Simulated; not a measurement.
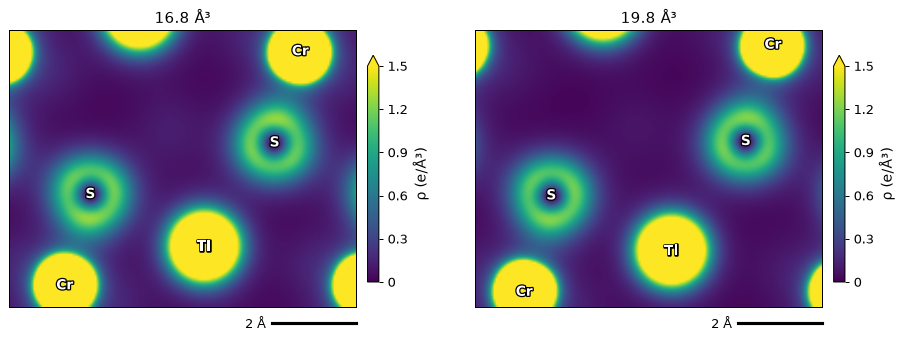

TlCrS$_{2}$. The valence charge density (pseudo) of cells scaled evenly to different volumes (given per atom above each panel), on the (101̄) plane of each (indices in the axes of the cell below), at one length scale and on one colour scale.

Spin-polarised.

The calculation used DFT, PBE, PAW with the program's default frozen-core files, scalar-relativistic.

The largest cell:

```yaml
crystal:
  lattice:
    - [3.53800, 0.00000, 0.00000]
    - [-1.76900, 1.02133, 7.30667]
    - [1.76900, -3.06400, 0.00000]
  atoms:
    - { symbol: Cr, position: [0.00000, 0.00000, 0.00000] }
    - { symbol: Tl, position: [0.16670, 0.50010, 0.16670] }
    - { symbol: S, position: [0.39000, 0.17000, 0.39000] }
    - { symbol: S, position: [0.61000, 0.83000, 0.61000] }
```

| volume (Å³/atom) | Cr–S contact in the plane (Å) | ρ at its midpoint (e/Å³) | pressure (GPa) | largest moment (μB) | 
| --- | --- | --- | --- | --- |
| 16.83 | 2.265 | 0.603 | 22.5 | 2.31 | 
| 18.81 | 2.350 | ? | ? | ? | 
| 19.80 | 2.391 | 0.486 | 4.2 | 2.64 | 

What values belong in the row with question marks?

Over the known rows ln ρ falls by 1.71 per Å of Cr–S distance (the line through the two), which gives 0.521 e/Å³ at 2.350 Å; the calculation gives 0.521 e/Å³. For the pressure, a straight line in volume between the neighbouring rows gives 10.3 GPa; the calculation gives 8.9, lower because pressure rises ever faster on compression. For the largest moment, a straight line in volume between the neighbouring rows gives 2.53 μB; the calculation gives 2.55.

Time and hardware: 3 timed runs behind this (inputs of 4 atoms) took 48 to 56 s of wall time each, on 2 threads of Arm Neoverse V1. Launch command: `dft run input.yaml --threads 2 --pin off --max-ram 6144MiB --backend cpu --events-out ev --progress --plain --runs-dir out`. The hosts were shared with other jobs. The program was a development build.
